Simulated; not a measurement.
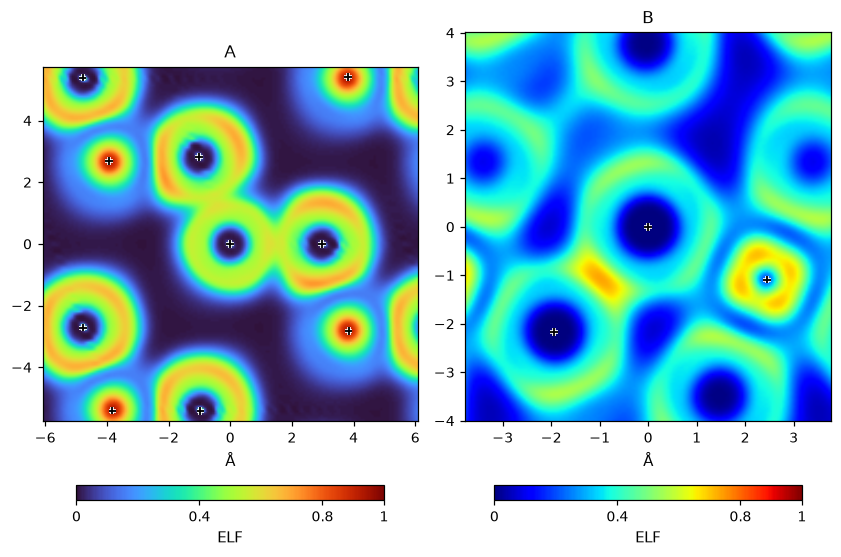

The ELF of 2 systems, each on a plane through atoms (crosses mark nuclei in the plane).

Method: DFT PBE, scalar-relativistic, plane waves, PAW.

System 1: Sb₂Ru, the (111) plane of the conventional cell. Space group Pnnm; computed without spin polarisation.

```yaml
crystal:
  lattice:
    - [6.02345, 0.00000, 0.00000]
    - [0.00000, 6.74884, 0.00000]
    - [0.00000, 0.00000, 3.22624]
  atoms:
    - { symbol: Sb, position: [0.18235, 0.35771, 0.00000] }
    - { symbol: Sb, position: [0.81765, 0.64229, 0.00000] }
    - { symbol: Sb, position: [0.68235, 0.14229, 0.50000] }
    - { symbol: Sb, position: [0.31765, 0.85771, 0.50000] }
    - { symbol: Ru, position: [0.00000, 0.00000, 0.00000] }
    - { symbol: Ru, position: [0.50000, 0.50000, 0.50000] }
```

System 2: Cd₁₅Te₁₇ (cell charge +2, with a compensating background) (cell with a defect), the (100) plane of the calculation cell. 

Q: Match each panel to its system.

A: Panel A is system 2, Cd₁₅Te₁₇: the plane holds Te and Cd. Cd–Te (2.84 Å): the ELF is about 0.50 at the midpoint and 0.15 at its lowest between the atoms. Panel B is system 1, Sb₂Ru: the plane holds Sb and Ru. Sb–Ru (2.68 Å): the ELF is about 0.40 at the midpoint.

Wall times: PBE cell relaxation (6 atoms), 30 s on 4 threads of Arm Neoverse V2; PBE relaxation (32 atoms), 93 s on 8 threads of Intel Xeon 6975P-C (Granite Rapids). Each time covers all that its run computed. The hosts were shared with other jobs. The program was a development build.
